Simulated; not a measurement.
**Mending a single-point calculation on NaAg2**

System: NaAg2 (Fd-3m, 6 atoms in the cell).
Method of run 1: DFT, r2SCAN, plane waves, PAW, Ueff = 20 eV on Ag d, no spin polarisation.

The structure derives from an entry of the Crystallography Open Database. Some settings of this run were made unusual or wrong on purpose. Text and figures count atoms from 1; the logs count them from 0 in places.

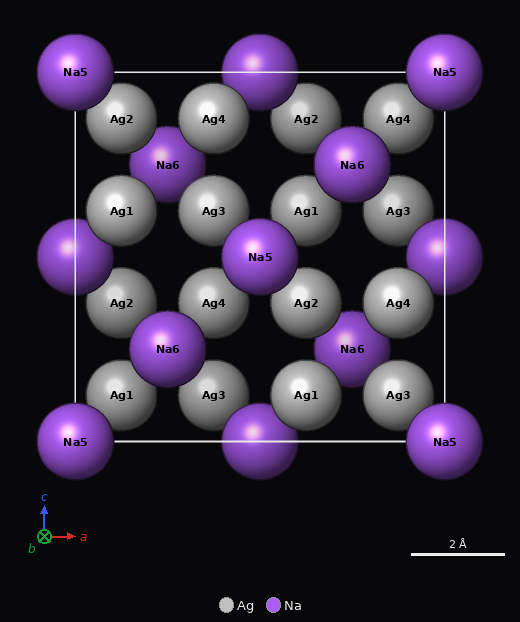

**Figure 1.** The structure (spheres-only view of the cell 4 times as large as that of the calculation, set on its symmetry axes, along the b axis; atoms are numbered from 1 in the order of the input).

Input file, run 1:
```yaml
crystal:
  lattice:
    - [0.0, 4.010667, 4.010667]
    - [4.010667, 0.0, 4.010667]
    - [4.010667, 4.010667, 0.0]
  atoms:
    - { symbol: Ag, position: [0.625, 0.625, 0.625] }
    - { symbol: Ag, position: [0.125, 0.625, 0.625] }
    - { symbol: Ag, position: [0.625, 0.625, 0.125] }
    - { symbol: Ag, position: [0.625, 0.125, 0.625] }
    - { symbol: Na, position: [0.0, 0.0, 0.0] }
    - { symbol: Na, position: [0.25, 0.25, 0.25] }
  symmetry: { tolerance: 0.0003 }
kpoints:
  mp_grid: { grid: [4, 4, 4], shift: [0, 0, 0] }
magnetization:
  spin_polarized: false
scf:
  occupations: { method: fermi_dirac }
  max_iter: 80
hamiltonian:
  pseudopotentials: { kind: paw }
  xc: r2scan
  hubbard: { sites: [{ species: Ag, l: d, u_eff: 20.0 }] }
basis:
  ecutwfc: 500
output:
  forces: true
  stress: true
  eigenvalues: true
```

Command:
```bash
dft run input.yaml --threads 1 --pin off --max-ram 2560MiB --backend cpu --events-out ev --progress --plain --runs-dir out
```

Hardware: 1 thread of Intel Xeon (Sapphire Rapids), 64 GiB of memory available, shared host.

Output, shortened to warnings, some set-up lines, iterations and results (run 1):
```
Basis set: ecut = 500 eV, 3287 PW (Γ), exchange–correlation on 180×180×180 points (64 copies of the dense FFT grid, shifted against one another)
Symmetry: 48 space group operations
k-points: 8 of 64
Initial density: superposition of atomic densities (chi_scale 0.1, normalization cell, long waves kept (reshape's long-wave potential 0.00 eV rms))
[...]
SCF iter   1: F=—  HF=-33392.803282 eV  |F-HF|=—  |Δ(HF+E_count)|=         —  Δρ=4.76e-2  dr2=3.26e0  dr2_τ=3.45e-2  ethr=3.10e-3  ⟨swp⟩=6.2  Hψ=1462  notcnv=0  defer=5
SCF iter   2: F=—  HF=-33391.633107 eV  |F-HF|=—  |Δ(HF+E_count)|=    1.17e0  Δρ=1.60e-2  dr2=4.26e-1  dr2_τ=3.11e-2  ethr=3.10e-3  ⟨swp⟩=2.9  Hψ=832  notcnv=0  defer=19
SCF iter   3: F=—  HF=-33391.512698 eV  |F-HF|=—  |Δ(HF+E_count)|=   1.20e-1  Δρ=5.21e-3  dr2=4.46e-2  dr2_τ=2.08e-3  ethr=4.54e-4  ⟨swp⟩=3.0  Hψ=772  notcnv=0  defer=18
SCF iter   4: F=—  HF=-33391.507169 eV  |F-HF|=—  |Δ(HF+E_count)|=   5.53e-3  Δρ=1.31e-3  dr2=2.20e-3  dr2_τ=1.85e-4  ethr=4.75e-5  ⟨swp⟩=2.0  Hψ=748  notcnv=0  defer=18
SCF iter   5: F=—  HF=-33391.507740 eV  |F-HF|=—  |Δ(HF+E_count)|=   5.71e-4  Δρ=4.23e-4  dr2=2.54e-4  dr2_τ=7.03e-6  ethr=2.34e-6  ⟨swp⟩=2.0  Hψ=681  notcnv=0  defer=18
SCF iter   6: F=—  HF=-33391.508017 eV  |F-HF|=—  |Δ(HF+E_count)|=   2.78e-4  Δρ=1.04e-4  dr2=1.30e-5  dr2_τ=4.89e-7  ethr=2.70e-7  ⟨swp⟩=2.0  Hψ=694  notcnv=0  defer=18
SCF iter   7: F=—  HF=-33391.508141 eV  |F-HF|=—  |Δ(HF+E_count)|=   1.24e-4  Δρ=2.17e-5  dr2=4.88e-7  dr2_τ=3.36e-8  ethr=1.38e-8  ⟨swp⟩=2.0  Hψ=744  notcnv=0  defer=18
SCF iter   8: F=-33391.508142 eV  HF=-33391.508142 eV  |F-HF|=1.46e-8  |Δ(HF+E_count)|=   1.32e-7  Δρ=2.71e-6  dr2=1.42e-8  dr2_τ=3.24e-10  ethr=1.06e-10  ⟨swp⟩=10.8  Hψ=1981 …
SCF 1 converged in 8 iterations: F = -33391.508142 eV  dr2 = 1.42e-8
SCF converged after 8 iterations
Free energy (F): -33391.508142 eV
Harris-Foulkes:  -33391.508142 eV  (|F-HF|=1.46e-8)
Internal energy: -33391.432056 eV  (E = F + TS)
E sigma→0 (E₀):  -33391.470099 eV
Entropy (-TS):   -0.076086 eV (-12.681 meV/atom)
Fermi energy:    10.417771 eV
--- Per-component energies (eV) ---
  E_band       = -2250.948210
  E_kinetic    = 2366.618451
  E_local      = -14644.113022  (includes V_loc(G=0)·N_el)
  E_nonlocal   = 562.796441
  E_hartree    = 6382.989048
  E_xc         = -786.141762
  E_vxc        = -1162.232850  (∫ρ·V_xc dr)
  E_hubbard    = 0.991487  (on-site DFT+U / exact-exchange correction)
  E_vhub       = -397.022655  (the Hubbard potential's part of the band-sum identity)
  E_paw        = -16233.846393  (= ΣΔE_a)
  E_vpaw       = -1829.792063  (= ΣTr[D̂ρ^β])
  E_aug_tail   = 0.000263  (compensation charges beyond the density's cutoff)
  E_vtau       = 86.822062  (kinetic-family band-sum trace: ∫τ·v_τ [+ j·A + Jᵃ·Aᵃ] dr)
  E_ewald      = -11038.636792
  E_core_change = -2.089778  (= ΣΔE_core)
  E_smearing   = -0.076086  (= −TS)
  E_closure    = -0.000000  (closes the sum)
  Σ components = -33391.508142   (vs F -33391.508142, Δ=0.00e0)
--- Forces (eV/Å), atoms counted from 1 ---
  atom   1  Ag     0.00000000    -0.00000000    -0.00000000
  atom   2  Ag     0.00000000    -0.00000000    -0.00000000
  atom   3  Ag     0.00000000    -0.00000000     0.00000000
  atom   4  Ag     0.00000000    -0.00000000     0.00000000
  atom   5  Na    -0.00000000    -0.00000000     0.00000000
  atom   6  Na    -0.00000000    -0.00000000     0.00000000
  max |Σ_I F_I| component: 5.09e-17 eV/Å
--- Stress (GPa, compression-positive) ---
        1.444954       0.000000      -0.000000
       -0.000000       1.444954       0.000000
       -0.000000      -0.000000       1.444954
  P = ⅓ Tr σ = 1.4450 GPa (14.450 kbar)
Occupation matrices written to [file]
```

### Diagnose this run and give a change of the input that cures it.

A setting was made wrong on purpose: an enormous or negative U (`hamiltonian.hubbard`). Such a U lies far outside the physical range. The program still converged; that alone doesn't make its numbers results for the intended system.

A run of the same system that converges differs from this input as follows (lines with − go, lines with + come):
```diff
-  max_iter: 80
-  hubbard: { sites: [{ species: Ag, l: d, u_eff: 20.0 }] }
```

Output, shortened to warnings, some set-up lines, iterations and results (run 2):
```
Basis set: ecut = 500 eV, 3287 PW (Γ), exchange–correlation on 180×180×180 points (64 copies of the dense FFT grid, shifted against one another)
Symmetry: 48 space group operations
k-points: 8 of 64
Initial density: superposition of atomic densities (neutral atoms: chi_scale 0, normalization atom), corrected by the library's trained network
[...]
SCF iter   1: F=—  HF=-33393.477134 eV  |F-HF|=—  |Δ(HF+E_count)|=         —  Δρ=9.63e-3  dr2=1.11e-1  dr2_τ=4.27e-3  ethr=1.77e-3  ⟨swp⟩=6.9  Hψ=1538  notcnv=0  defer=11
SCF iter   2: F=—  HF=-33393.487486 eV  |F-HF|=—  |Δ(HF+E_count)|=   1.04e-2  Δρ=9.62e-3  dr2=8.59e-2  dr2_τ=4.99e-3  ethr=1.18e-4  ⟨swp⟩=2.5  Hψ=902  notcnv=0  defer=15
SCF iter   3: F=—  HF=-33393.464511 eV  |F-HF|=—  |Δ(HF+E_count)|=   2.30e-2  Δρ=1.53e-3  dr2=4.94e-3  dr2_τ=1.41e-4  ethr=9.14e-5  ⟨swp⟩=2.5  Hψ=788  notcnv=0  defer=15
SCF iter   4: F=—  HF=-33393.463617 eV  |F-HF|=—  |Δ(HF+E_count)|=   8.94e-4  Δρ=4.08e-4  dr2=3.98e-4  dr2_τ=5.96e-6  ethr=5.26e-6  ⟨swp⟩=2.0  Hψ=628  notcnv=0  defer=7
SCF iter   5: F=—  HF=-33393.463679 eV  |F-HF|=—  |Δ(HF+E_count)|=   6.19e-5  Δρ=1.47e-4  dr2=3.67e-5  dr2_τ=1.05e-6  ethr=4.23e-7  ⟨swp⟩=2.0  Hψ=685  notcnv=0  defer=7
SCF iter   6: F=—  HF=-33393.463804 eV  |F-HF|=—  |Δ(HF+E_count)|=   1.25e-4  Δρ=2.06e-5  dr2=7.02e-7  dr2_τ=1.91e-8  ethr=3.90e-8  ⟨swp⟩=2.0  Hψ=676  notcnv=0  defer=7
SCF iter   7: F=-33393.463805 eV  HF=-33393.463804 eV  |F-HF|=3.18e-8  |Δ(HF+E_count)|=   8.97e-7  Δρ=3.93e-6  dr2=1.90e-8  dr2_τ=9.04e-10  ethr=1.06e-10  ⟨swp⟩=8.9  Hψ=1849  …
SCF 1 converged in 7 iterations: F = -33393.463805 eV  dr2 = 1.90e-8
SCF converged after 7 iterations
Free energy (F): -33393.463805 eV
Harris-Foulkes:  -33393.463804 eV  (|F-HF|=3.18e-8)
Internal energy: -33393.378090 eV  (E = F + TS)
E sigma→0 (E₀):  -33393.420947 eV
Entropy (-TS):   -0.085714 eV (-14.286 meV/atom)
Fermi energy:    10.577584 eV
--- Per-component energies (eV) ---
  E_band       = -1904.487431
  E_kinetic    = 2352.843199
  E_local      = -14578.432212  (includes V_loc(G=0)·N_el)
  E_nonlocal   = 554.965627
  E_hartree    = 6327.793335
  E_xc         = -785.667234
  E_vxc        = -1162.058261  (∫ρ·V_xc dr)
  E_paw        = -16224.154498  (= ΣΔE_a)
  E_vpaw       = -1814.491061  (= ΣTr[D̂ρ^β])
  E_aug_tail   = 0.000261  (compensation charges beyond the density's cutoff)
  E_vtau       = 87.087133  (kinetic-family band-sum trace: ∫τ·v_τ [+ j·A + Jᵃ·Aᵃ] dr)
  E_ewald      = -11038.636792
  E_core_change = -2.089778  (= ΣΔE_core)
  E_smearing   = -0.085714  (= −TS)
  E_closure    = -0.000000  (closes the sum)
  Σ components = -33393.463805   (vs F -33393.463805, Δ=0.00e0)
--- Forces (eV/Å), atoms counted from 1 ---
  atom   1  Ag     0.00000000    -0.00000000     0.00000000
  atom   2  Ag     0.00000000    -0.00000000     0.00000000
  atom   3  Ag     0.00000000    -0.00000000     0.00000000
  atom   4  Ag     0.00000000     0.00000000     0.00000000
  atom   5  Na     0.00000000     0.00000000     0.00000000
  atom   6  Na     0.00000000    -0.00000000     0.00000000
  max |Σ_I F_I| component: 6.94e-18 eV/Å
--- Stress (GPa, compression-positive) ---
       -1.671350       0.000000       0.000000
        0.000000      -1.671350      -0.000000
        0.000000      -0.000000      -1.671350
  P = ⅓ Tr σ = -1.6713 GPa (-16.713 kbar)
```

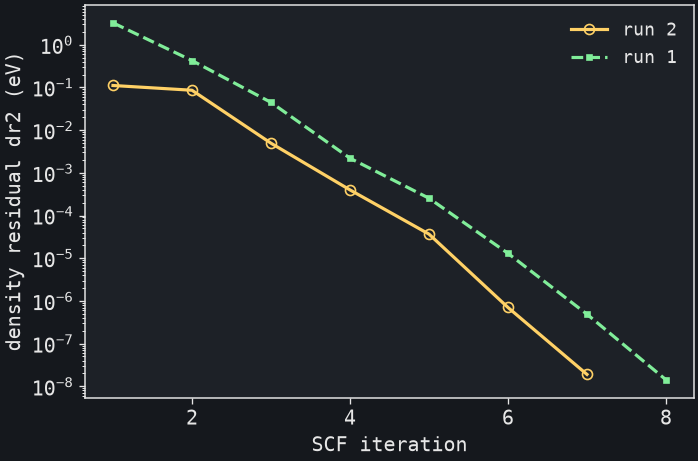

**Figure 2.** Convergence of the two runs: density residual dr2 against the SCF iteration. Run 2 takes 7 iterations in all, and run 1 takes 8.

The two runs side by side:

| quantity | run 1 | run 2 |
| --- | --- | --- |
| outcome | converged | converged |
| free energy per atom (eV) | −5565.2514 | −5565.5773 |
| energy per atom, smearing taken to zero (eV) | −5565.2450 | −5565.5702 |
| pressure (GPa) | 1.44 | −1.67 |
| largest force (eV/Å) | 0.000 | 0.000 |
| SCF iterations | 8 | 7 |
| irreducible k-points | 8 | 8 |
| plane waves at Γ | 3287 | 3287 |
| wall time (shared host) | 8.2 s | 8.7 s |

The total energies belong to different models, so their difference says nothing on which is more stable or more accurate. The pressure goes from 1.44 to −1.67 GPa. The SCF takes 7 iterations against 8. The two runs start from different initial densities, which also moves the count.
